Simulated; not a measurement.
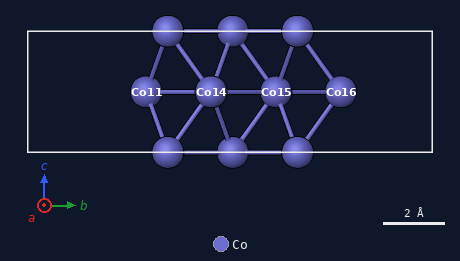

This is the input geometry for a relaxation of a wire of composition Co. The picture is a ball-and-stick view of the cell of the calculation, with the vacuum cut short (origin shifted), seen along the a axis.

Case: wire along [0 0 1], 16 atoms a period.

The calculation used DFT PBE, scalar-relativistic, plane waves, PAW.

The input:
```yaml
crystal:
  lattice:
    - [14.0, 0.0, 0.0]
    - [0.0, 15.8, 0.0]
    - [0.0, 0.0, 4.0336830969]
  atoms:
    - { symbol: Co, position: [0.3219803962, 0.340626467, 0.25], spin: 1.84 }
    - { symbol: Co, position: [0.5, 0.340626467, 0.25], spin: 1.84 }
    - { symbol: Co, position: [0.4109901981, 0.4772323524, 0.25], spin: 1.84 }
    - { symbol: Co, position: [0.3219803962, 0.6138382379, 0.25], spin: 1.84 }
    - { symbol: Co, position: [0.6780196038, 0.340626467, 0.25], spin: 1.84 }
    - { symbol: Co, position: [0.5890098019, 0.4772323524, 0.25], spin: 1.84 }
    - { symbol: Co, position: [0.5, 0.6138382379, 0.25], spin: 1.84 }
    - { symbol: Co, position: [0.6780196038, 0.6138382379, 0.25], spin: 1.84 }
    - { symbol: Co, position: [0.4109901981, 0.2950911718, 0.75], spin: 1.84 }
    - { symbol: Co, position: [0.3219803962, 0.4316970573, 0.75], spin: 1.84 }
    - { symbol: Co, position: [0.5890098019, 0.2950911718, 0.75], spin: 1.84 }
    - { symbol: Co, position: [0.5, 0.4316970573, 0.75], spin: 1.84 }
    - { symbol: Co, position: [0.4109901981, 0.5683029427, 0.75], spin: 1.84 }
    - { symbol: Co, position: [0.6780196038, 0.4316970573, 0.75], spin: 1.84 }
    - { symbol: Co, position: [0.5890098019, 0.5683029427, 0.75], spin: 1.84 }
    - { symbol: Co, position: [0.5, 0.7049088282, 0.75], spin: 1.84 }
basis:
  ecutwfc: 420
kpoints:
  mp_grid: { grid: [1, 1, 13] }
hamiltonian:
  xc: pbe
scf:
  occupations: { method: gaussian, width: 0.05 }
  lower_state_search: "off"
output:
  forces: true
  stress: true
  eigenvalues: true
  populations: true
  write_density: true
  write_potential: true
  elf: true
  volumetric_format: npy
magnetization:
  spin_polarized: true
relax:
  adjacent_minimum: "off"
  f_tol: 0.02
  max_steps: 45
  cell: { fix: [a, b, alpha, beta, gamma], stress_tol: 0.03 }
```

Launched with:
```bash
dft run input.yaml --threads 4 --pin off --max-ram 11264MiB --backend cpu --events-out ev --progress --plain --runs-dir out
```

> Where does the relaxation end?

The energy falls by 1.198 eV per cell of the calculation in 5 accepted moves (6 points after the start). Largest force component: 1.5 eV/Å at the start, 0.014 eV/Å at the end. The SCF was repeated once at an unchanged geometry on a basis and grid sized afresh for the cell, which shifted the energy by 4.7 meV per cell of the calculation at most. Co16 moves most relative to the structure's centre: 0.22 Å. Along the periodic axis the drawn cell goes c 4.034 → 3.927 Å (−2.6 %). Some distances before and after: Co7–Co16 2.478 → 2.289 Å, Co4–Co13 2.478 → 2.296 Å, Co4–Co7 2.492 → 2.323 Å, Co13–Co16 2.492 → 2.334 Å. Among the angles between lasting bonds that change: Co13–Co4–Co13 109.0° → 117.5°, Co13–Co16–Co15 60.0° → 68.1°, Co3–Co4–Co7 60.0° → 67.2°. Cost: 18 min on 4 threads of Arm Neoverse V2, with other jobs on the host, peak memory 3.8 GiB.

After the run, drawn alike:

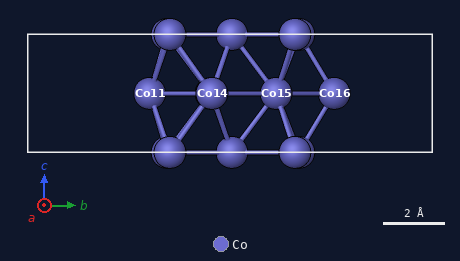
